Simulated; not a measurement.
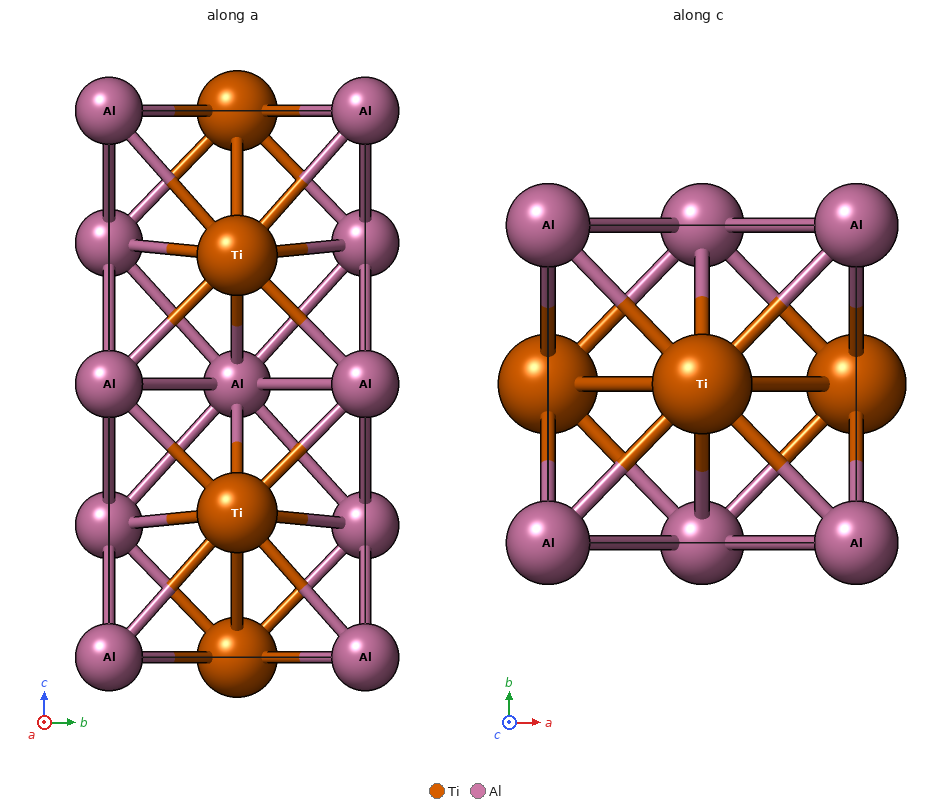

Crystal structure, ball-and-stick style, seen along the a axis and along the c axis. The parallelepiped is the conventional unit cell.

Ti$_{3}$Al$_{5}$, space group Pmmm (No. 47), a = 3.89 Å, b = 4.00 Å, c = 8.54 Å, α = 90.00°, β = 90.00°, γ = 90.00°.

Electronic-structure method: unnamed code, DFT PBEsol, scalar-relativistic, plane waves, PAW. Parameters: a kinetic-energy cutoff of 420 eV, a 10×10×6 grid in reciprocal space, Gaussian smearing of 0.15 eV, no spin polarisation.

How large a gap does the method give, if there is one?

Answer. No gap: in this calculation bands cross the Fermi level.

What pressure does the calculation give for this cell?

Answer. The computed pressure is -5.9 GPa (stretched: it would shrink). The stress isn't hydrostatic: its largest component is 10.9 GPa in size.

It goes back to a structure listed in the Materials Project. The cell was then strained or its atoms displaced on purpose. The program was used for an electronic-structure calculation on it.

At this level of theory the run's own cell isn't at rest (stretched, at -6 GPa), so its distances can differ from those at equilibrium, the more so the softer the solid.

The PBEsol single point behind this (8 atoms in its input) took 17 s of wall time on 2 threads of Arm Neoverse V2, with a peak memory of 0.7 GiB. Launch command: `dft run input.yaml --threads 2 --pin off --max-ram 5120MiB --backend cpu --events-out ev --progress --plain --runs-dir out`. The host was shared, so the time is rough. The program was a development build.
